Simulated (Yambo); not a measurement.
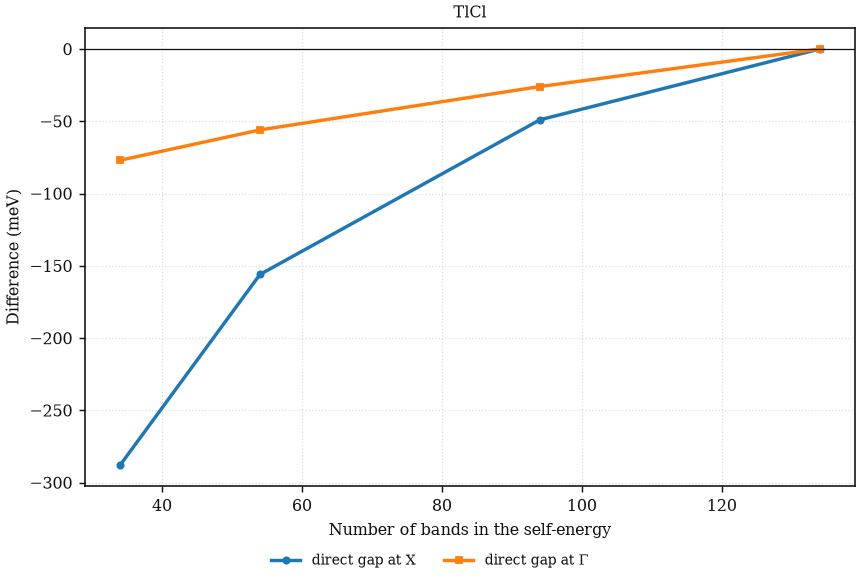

G0W0 gaps of CsCl-type TlCl, space group Pm-3m (No. 221), 2 atoms in the cell (cubic a = 3.834 Å) as the number of bands in the self-energy is raised, all else fixed. The plot shows differences from the last run. Method: LDA, PseudoDojo 0.4.1 SR LDA stringent, no spin polarisation, no spin-orbit coupling, 4×4×4 k mesh, 1034 eV cutoff, fixed occupations (Yambo 5.3.0); in the last run, G0W0 with frequency dependence of W plasmon pole, bands in the response 134, bands in the self-energy 134, cutoff of the response matrix 15 Ry and cutoff of exchange and Vxc 76 Ry.

Which number of bands in the self-energy is enough for 10 meV?

The direct gap at X starts −288 meV from the last run and still moves by 49 meV in the last step, from 94 to 134. The direct gap at Γ starts −77 meV from the last run and still moves by 26 meV in the last step, from 94 to 134. This holds at the response cutoff of these runs; a larger one needs more bands.

```
number of bands in the self-energy  direct gap at X (eV)  direct gap at Γ (eV)
                                34                 3.121                10.831
                                54                 3.253                10.852
                                94                 3.360                10.882
                               134                 3.409                10.908
```

Spin-orbit coupling is left out, which matters for Tl. The settings that aren't varied aren't converged either.

Cost: 4 timed runs behind this (inputs of 2 atoms) needed 40 s to 2.4 min of wall time each, on one thread of Arm Neoverse V2. The hosts were shared, so the times are rough. The ground-state runs before Yambo's aren't counted.
